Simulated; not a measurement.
System: TaAgO$_{3}$, space group R3c (No. 161), 10 atoms in the primitive cell.

```xyz
10
Lattice="2.7641 1.5958 4.5720 -2.7641 1.5958 4.5720 0.0000 -3.1917 4.5720" Properties=species:S:1:pos:R:3 pbc="T T T"
Ta    0.0000    0.0000    6.8580
Ta    0.0000    0.0000    0.0000
Ag    0.0000    0.0000    3.4399
Ag    0.0000    0.0000   10.2979
O    -1.1899   -1.0378    7.9872
O    -0.3038    1.5494    7.9872
O     1.4937   -0.5116    7.9872
O     1.2704    1.0842    5.7012
O    -1.5741    0.5581    5.7012
O     0.3038   -1.6423    5.7012
```

Level of theory: PBEsol, built-in PAW, no spin polarisation, no spin-orbit coupling, 6×6×6 k mesh, 420 eV cutoff, Fermi-Dirac smearing of 0.05 eV.

Predict the main features of the band structure and density of states. The path is Γ–L–B1|B–Z–Γ–X|Q–F–P1–Z|L–P.

The material is gapped. The gap along this path is 2.00 eV and indirect, from the valence-band top between L and P to the conduction-band bottom at F; the smallest direct gap is 2.09 eV, at F. At Γ the lowest conduction band lies only 0.07 eV higher. At L the top valence band lies only 0.07 eV lower. The top valence band spans 0.3 eV and the lowest conduction band 1.6 eV; the flat valence band points to heavy, poorly mobile holes. The direct gaps are 2.83 eV at P, 2.24 eV at Γ and 3.68 eV at Z.

Spin-orbit coupling is left out, which matters for Ta. The PAW data sets were made with another functional. LDA, GGA and most meta-GGA functionals understate gaps. In reduced coordinates of the cell that was run, L is (0.5, 0, 0), B1 is (0.5, 0.248, −0.248), B is (0.752, 0.5, 0.248), Z is (0.5, 0.5, 0.5), X is (0.374, 0, −0.374), Q is (0.626, 0.374, 0), F is (0.5, 0.5, 0), P1 is (0.626, 0.626, 0.248) and P is (0.752, 0.374, 0.374).

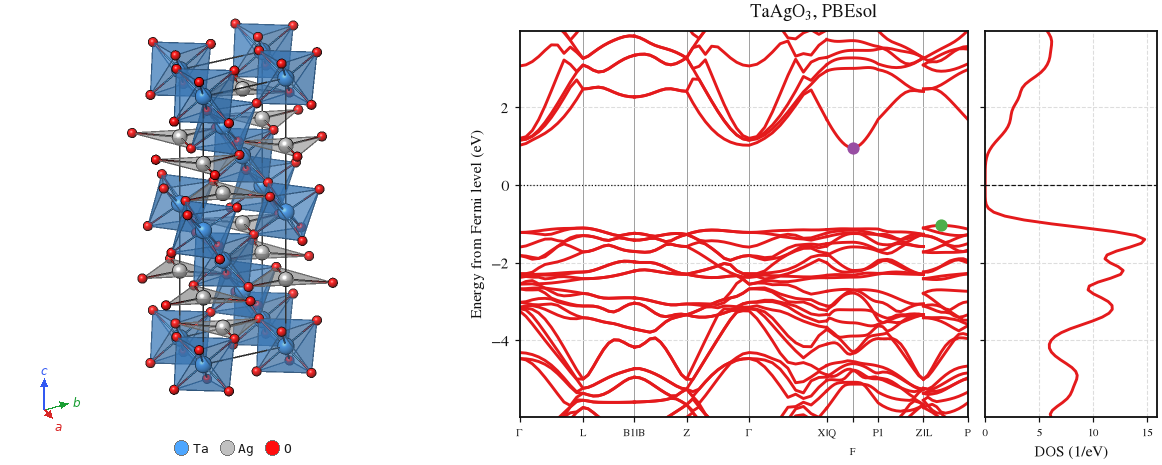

Band structure and density of states, beside the structure. Energies are counted from the Fermi level. The DOS curve is built from the levels of the k mesh with Gaussians 0.55 eV wide, which also blur the band edges; ripples of that width can come from the mesh.

The PBEsol band structure behind this (10 atoms in its input) took 31 s (wall time) on 4 threads of Arm Neoverse V2, with a peak memory of 0.8 GiB. The command was `dft run input.yaml --threads 4 --pin off --max-ram 11264MiB --backend cpu --events-out ev --progress --plain --runs-dir out`. The host was shared, so the time is rough. The program was a development build.
